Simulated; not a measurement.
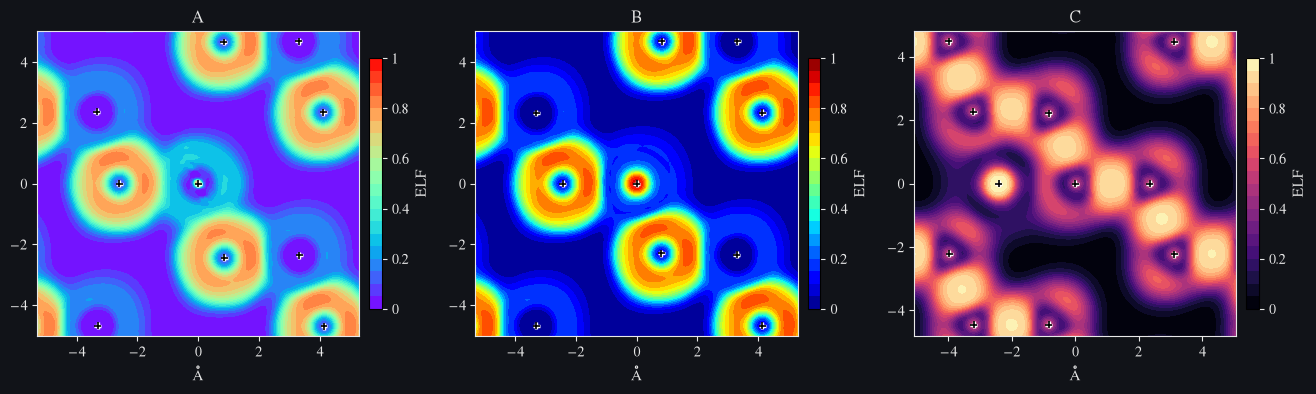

The electron localisation function of 3 systems, each on a plane through atoms (crosses mark nuclei in the plane).

Computed with DFT PBE, scalar-relativistic, plane waves, PAW.

System 1: Zn15CuSe16 (cell with a defect), the (001) plane of the calculation cell. Spin-polarised.

```
Cu Zn Se
1.0
    -5.73176    5.73176   -5.73176
     5.73176   -5.73176   -5.73176
    -5.73176   -5.73176    5.73176
Cu Zn Se
1 15 16
Direct
  0.50000 0.25000 0.25000
  0.25020 0.25000 0.49811
  0.00000 0.25000 0.75000
  0.74811 0.00020 0.25000
  0.74811 0.25000 0.00020
  0.50000 0.00020 0.49811
  0.25189 0.00189 0.75208
  0.00000 0.75000 0.25000
  0.00208 0.00189 0.00189
  0.74980 0.74792 0.49980
  0.50000 0.75000 0.75000
  0.25020 0.49811 0.25000
  0.25189 0.75208 0.00189
  0.99792 0.49980 0.49980
  0.74980 0.49980 0.74792
  0.50000 0.49811 0.00020
  0.50000 0.00447 0.25000
  0.25027 0.00027 0.50023
  0.00003 0.99977 0.75003
  0.74973 0.74997 0.25000
  0.75023 0.00027 0.00027
  0.50000 0.74997 0.49973
  0.24977 0.75003 0.75003
  0.99997 0.49973 0.25000
  0.00003 0.75003 0.99977
  0.74553 0.49553 0.49553
  0.50000 0.49973 0.74997
  0.25447 0.25000 0.25000
  0.25027 0.50023 0.00027
  0.99997 0.25000 0.49973
  0.74973 0.25000 0.74997
  0.50000 0.25000 0.00447
```

System 2: Zn15GaSe16 (cell with a defect), the (001) plane of the calculation cell. Spin-polarised.

```
Ga Zn Se
1.0
    -5.73176    5.73176   -5.73176
     5.73176   -5.73176   -5.73176
    -5.73176   -5.73176    5.73176
Ga Zn Se
1 15 16
Direct
  0.50000 0.25000 0.25000
  0.24739 0.25000 0.50187
  0.00000 0.25000 0.75000
  0.75187 0.99739 0.25000
  0.75187 0.25000 0.99739
  0.50000 0.99739 0.50187
  0.24813 0.99813 0.74552
  0.00000 0.75000 0.25000
  0.99552 0.99813 0.99813
  0.75261 0.75448 0.50261
  0.50000 0.75000 0.75000
  0.24739 0.50187 0.25000
  0.24813 0.74552 0.99813
  0.00448 0.50261 0.50261
  0.75261 0.50261 0.75448
  0.50000 0.50187 0.99739
  0.50000 0.98865 0.25000
  0.24961 0.99961 0.49763
  0.00198 0.00237 0.75198
  0.75039 0.74802 0.25000
  0.74763 0.99961 0.99961
  0.50000 0.74802 0.50039
  0.25237 0.75198 0.75198
  0.99802 0.50039 0.25000
  0.00198 0.75198 0.00237
  0.76135 0.51135 0.51135
  0.50000 0.50039 0.74802
  0.23865 0.25000 0.25000
  0.24961 0.49763 0.99961
  0.99802 0.25000 0.50039
  0.75039 0.25000 0.74802
  0.50000 0.25000 0.98865
```

System 3: CoSi32 (cell with a defect), the (100) plane of the calculation cell. Spin-polarised.

```
Si Co
1.0
     5.47009   -5.47009    5.47009
    -5.47009    5.47009    5.47009
    -5.47009   -5.47009   -5.47009
Si Co
32 1
Direct
  0.25462 0.99975 0.99989
  0.50109 0.99983 0.75016
  0.75057 0.99969 0.50064
  0.00024 0.25380 0.99989
  0.24968 0.24925 0.75015
  0.00023 0.99981 0.25372
  0.75053 0.50048 0.99982
  0.49922 0.24907 0.49903
  0.75071 0.24956 0.24967
  0.00013 0.50063 0.75004
  0.50109 0.75005 0.99993
  0.24948 0.49892 0.49904
  0.74545 0.74501 0.74513
  0.49920 0.49890 0.24919
  0.00012 0.74995 0.50074
  0.24973 0.75004 0.24942
  0.24873 0.99955 0.24825
  0.50271 0.99979 0.99989
  0.75162 0.99955 0.75121
  0.00008 0.24835 0.24841
  0.24870 0.24814 0.99970
  0.00010 0.99948 0.50177
  0.75008 0.49976 0.24982
  0.50011 0.24975 0.74989
  0.75009 0.24968 0.49987
  0.00011 0.50178 0.99960
  0.50014 0.74978 0.24988
  0.25019 0.49975 0.74993
  0.75160 0.75102 0.99962
  0.49740 0.49704 0.49716
  0.00011 0.75129 0.75140
  0.25019 0.74981 0.49989
  0.99960 0.99861 0.99832
```

> Which map belongs to which system?

Panel A is system 2, Zn15GaSe16: the plane holds Ga, Zn and Se. Zn–Se (2.47 Å): the ELF is about 0.60 at the midpoint. Panel B is system 1, Zn15CuSe16: the plane holds Cu, Zn and Se. Cu–Se (2.44 Å): the ELF is about 0.50 at the midpoint. Panel C is system 3, CoSi32: the plane holds Si and Co. Si–Si (2.37 Å): the ELF peaks at about 0.95 between the atoms.

Run times: 3 timed runs behind this (PBE relaxation; inputs of 32 to 33 atoms) needed 93 s to 3.7 min of wall time each, on 4 threads of Intel Xeon Platinum 8488C (Sapphire Rapids). Launch command: `dft run input.yaml --threads 4 --pin off --max-ram 10240MiB --backend cpu --events-out ev --progress --plain --runs-dir out`. The hosts were shared with other jobs. The program was a development build.
